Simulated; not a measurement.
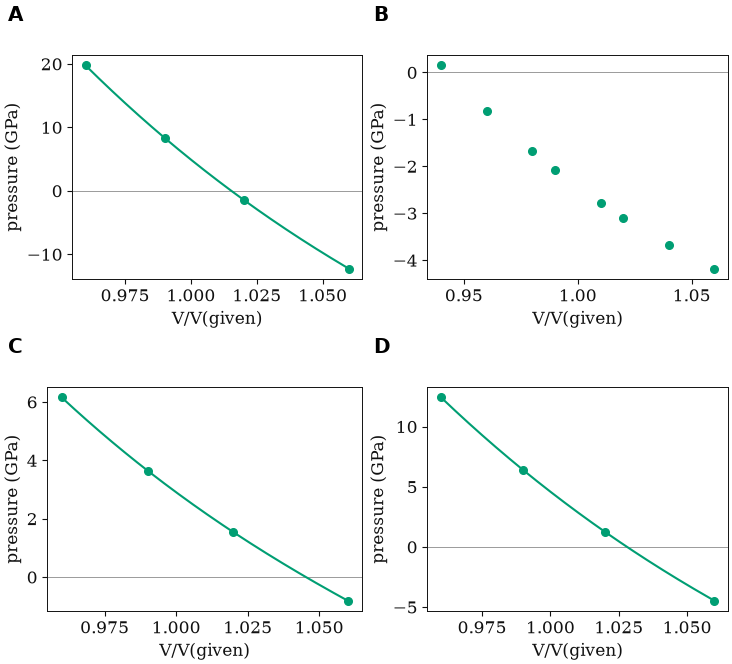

Each panel shows the pressure against V/V(given) for one of these solids: CuCl, P6_3mc (No. 186), 21.3 Å³/atom; Ge, P6_3/mmc (No. 194), 22.8 Å³/atom; TaN, P-62m (No. 189), 11.3 Å³/atom; WS₂, R3m (No. 160), 17.7 Å³/atom.

Computed with an electronic-structure code: periodic Kohn-Sham DFT of a crystal at fixed atoms, scaled to the stated factor times the given cell; pressure positive in compression. Level: PBE.

Which panel belongs to which solid?

Answer. A is TaN (pressure from −12.3 GPa to 19.8 GPa); B is CuCl (pressure from −4.181 GPa to 0.149 GPa); C is Ge (pressure from −0.809 GPa to 6.155 GPa); D is WS₂ (pressure from −4.5 GPa to 12.4 GPa).

For CuCl, limits of the calculation: small gap, it may come from the mesh; the atomic fractions, and in a volume scan the shape, are frozen while scaling, which makes layered, chain and framework solids too stiff.

For Ge, limits of the calculation: no gap: field gradients move with the k mesh; the atomic fractions, and in a volume scan the shape, are frozen while scaling, which makes layered, chain and framework solids too stiff.

For TaN, limits of the calculation: field gradient without spin-orbit coupling on heavy atoms; no gap: field gradients move with the k mesh; no spin-orbit coupling on heavy atoms; the atomic fractions, and in a volume scan the shape, are frozen while scaling, which makes layered, chain and framework solids too stiff.

For WS₂, limits of the calculation: field gradient without spin-orbit coupling on heavy atoms; no spin-orbit coupling on heavy atoms; the atomic fractions, and in a volume scan the shape, are frozen while scaling, which makes layered, chain and framework solids too stiff.

Cost: 20 timed runs behind this (inputs of 3 to 6 atoms) took 3.4 to 15 s of wall time each (median 10 s), on 1 to 2 threads of various Arm Neoverse and Intel Xeon processors. Launch command of the longest: `dft run input.yaml --threads 1 --pin off --max-ram 6144MiB --backend cpu --events-out ev --progress --plain --runs-dir out`. The hosts were shared with other jobs. The program was a development build.
